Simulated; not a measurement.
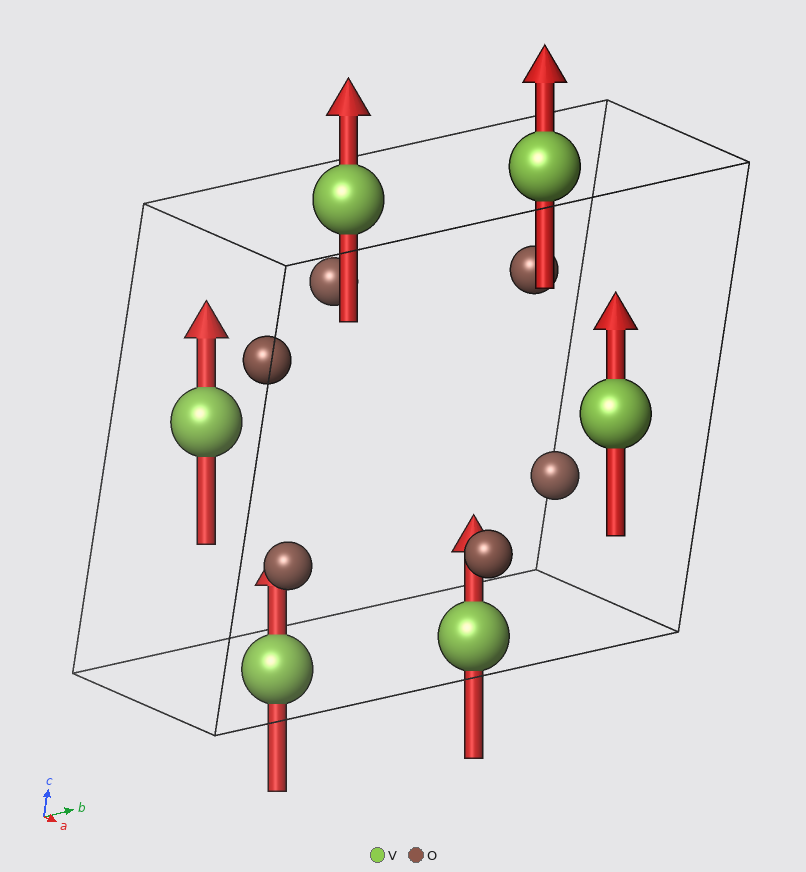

An orthographic spheres-only view of the structure, slightly off an axis. The cell (the run's own, in a reduced setting) is drawn as a box. Arrows are the site magnetic moments above 0.25 μB (those induced on non-metal atoms are left out); longer means larger, and red and blue are up and down (without spin-orbit coupling the axis itself is arbitrary).

This is the state reached for V2O3. Electronic-structure method: unnamed code, DFT PBE, scalar-relativistic, plane waves, PAW. Parameters: a basis cut at 420 eV, k-points about 0.13 Å⁻¹ apart, Gaussian smearing of 0.1 eV, collinear spins.

**Read the magnetic state from the picture.**

Ferromagnetic (within this cell). Site moments: 4 V +0.8 μB. The net spin moment of the whole cell is 4.5 μB, including what lies between the atoms and on sites without an arrow.

Starting structure: a structure as deposited in the Crystallography Open Database. It is drawn as it came out of a relaxation with the program, DFT PBE, scalar-relativistic, plane waves, PAW.

Time and hardware: the PBE cell relaxation behind this (10 atoms in its input) took 23 min on one thread of AMD EPYC 7R43 (Zen 3), with a peak memory of 1.5 GiB. The host was shared, and the program was a development build.
